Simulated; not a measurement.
The compound is GaAgSeS (space group I2_12_12_1, No. 24), taken as the input geometry of an electronic-structure calculation (not necessarily at equilibrium).

```yaml
crystal:
  lattice:
    - [5.87026, 0.00000, 0.00000]
    - [0.00000, 5.97638, 0.00000]
    - [0.00000, 0.00000, 10.92966]
  atoms:
    - { symbol: Ga, position: [0.00000, 0.25000, 0.38151] }
    - { symbol: Ga, position: [0.00000, 0.75000, 0.11849] }
    - { symbol: Ag, position: [0.50000, 0.75000, 0.38387] }
    - { symbol: Ag, position: [0.50000, 0.25000, 0.11613] }
    - { symbol: Se, position: [0.78016, 0.50000, 0.25000] }
    - { symbol: Se, position: [0.21984, 0.00000, 0.25000] }
    - { symbol: S, position: [0.25000, 0.45999, 0.50000] }
    - { symbol: S, position: [0.75000, 0.04001, 0.50000] }
    - { symbol: Ga, position: [0.50000, 0.75000, 0.88151] }
    - { symbol: Ga, position: [0.50000, 0.25000, 0.61849] }
    - { symbol: Ag, position: [0.00000, 0.25000, 0.88387] }
    - { symbol: Ag, position: [0.00000, 0.75000, 0.61613] }
    - { symbol: Se, position: [0.28016, 0.00000, 0.75000] }
    - { symbol: Se, position: [0.71984, 0.50000, 0.75000] }
    - { symbol: S, position: [0.75000, 0.95999, 0.00000] }
    - { symbol: S, position: [0.25000, 0.54001, 0.00000] }
```

Describe how the polyhedra about Ag are linked (bonds: Ag–S below 2.9 Å and Ag–Se below 3 Å).

Ag: AgSe2S2 tetrahedron, sharing corners with four neighbours.

They form a three-dimensional framework of corner-sharing tetrahedra.

Centre to centre across a shared corner: 3.88 to 4.18 Å.

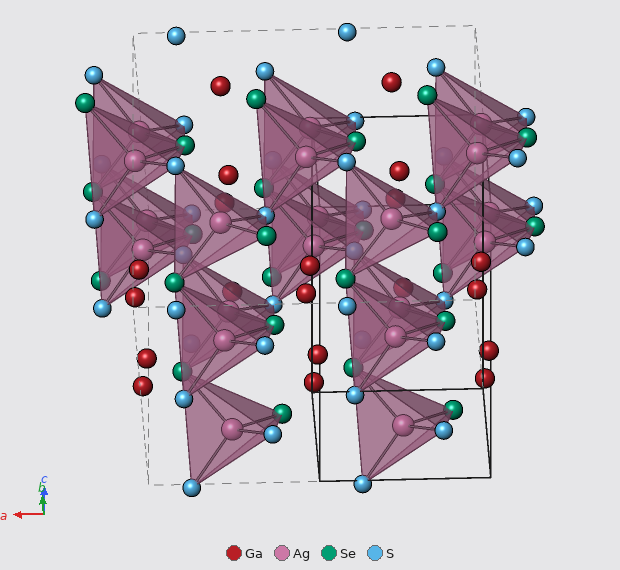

Polyhedra are drawn about Ag (bonds: Ag–S below 2.9 Å and Ag–Se below 3 Å); other atoms are plain spheres.

The PBEsol single point behind this (16 atoms in its input) needed 9.7 s on 4 threads (processor not recorded). The command was `dft run input.yaml --threads 4 --pin off --max-ram 5120MiB --backend cpu --events-out ev --progress --plain --runs-dir out`. The program was a development build.
